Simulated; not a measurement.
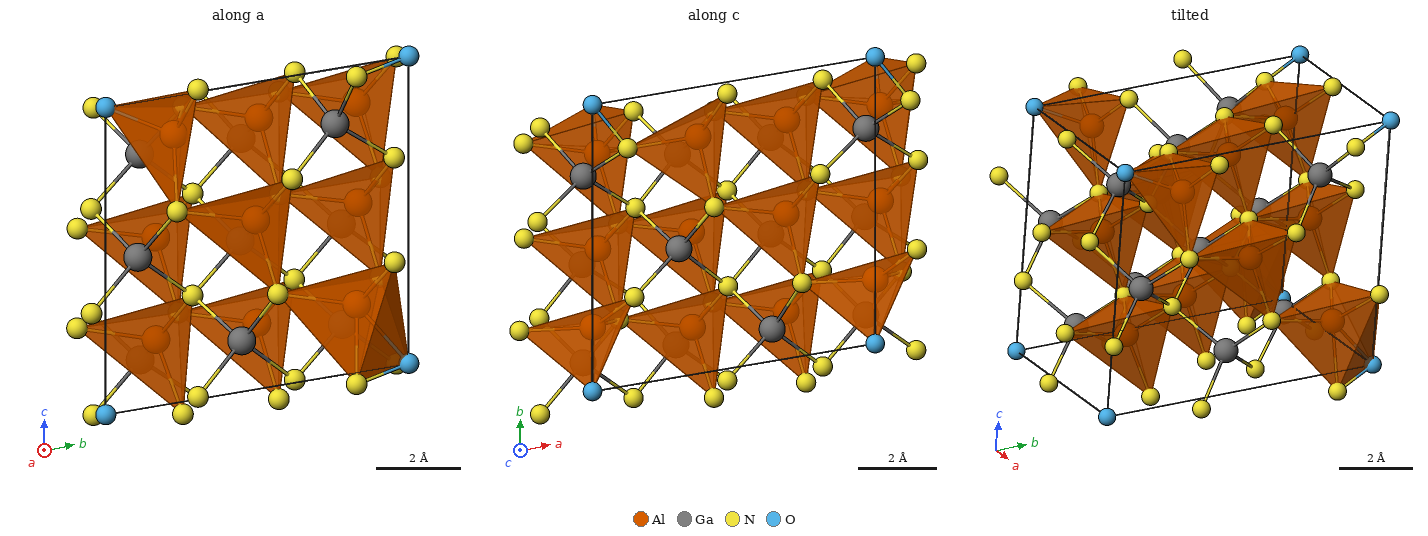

The figure gives a polyhedral picture of the atoms, viewed along the a axis, along the c axis and slightly off an axis. The parallelepiped is the simulation cell. A few atoms beyond the faces are included. Cell: a = 7.526 Å, b = 7.526 Å, c = 7.526 Å, α = 78.44°, β = 78.44°, γ = 78.44°.

The formula is Al9Ga9N18O. The space group is P1: only translations remain. One cell contains 9 Al, 9 Ga, 18 N, 1 O, 37 atoms in all. The coordination shell of Ga holds four N in a distorted tetrahedral arrangement at about 1.9 to 2.0 Å. Each O atom is coordinated by two Al and one N (about 1.8 to 1.9 Å to Al, 1.5 Å to N). The bonds build a three-dimensional framework.

Its origin is a structure listed in the Materials Project, repeated into a supercell with a point defect put in. The atoms were relaxed in a fixed cell with DFT PBE, scalar-relativistic, plane waves, PAW.

The PBE relaxation behind this (37 atoms in its input) took 4.5 min on 4 threads of Arm Neoverse V2, with a peak memory of 1.6 GiB. The host was shared, so the time is rough. The program was a development build.
